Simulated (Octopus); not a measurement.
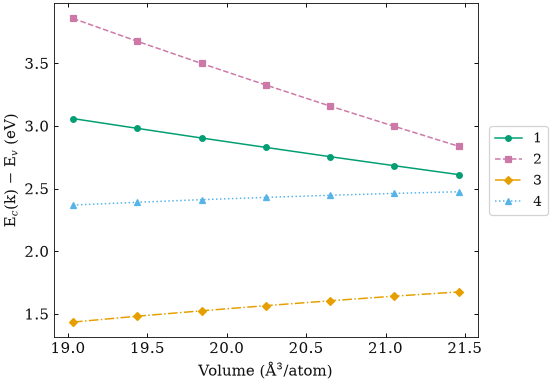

Lowest conduction level at each named k point, counted from the valence-band top at Γ. The curves are numbered.

System: zincblende AlP, space group F-43m, 2 atoms in the primitive cell. The cell is scaled uniformly. Computed with Octopus: PBE, pseudodojo_pbe (PseudoDojo 0.5, PBE), no spin polarisation, no spin-orbit coupling, 8×8×8 k mesh.

### Which curve belongs to which k point: K, L, X and Γ?

1 is L; 2 is Γ; 3 is X; 4 is K. X rises by 0.24 eV, K rises by 0.10 eV, L falls by 0.45 eV and Γ falls by 1.02 eV.

### Which of these conduction levels is lowest, and does that change?

The lowest is the one at X, over the whole range, so among these points the gap stays indirect.

LDA, GGA and most meta-GGA functionals understate gaps.

Timing: 7 timed runs behind this (PBE equation of state; inputs of 2 atoms) needed 59 to 63 s of wall time each (median 61 s), on one thread of Arm Neoverse V2. The hosts were shared with other jobs, which can slow a run.
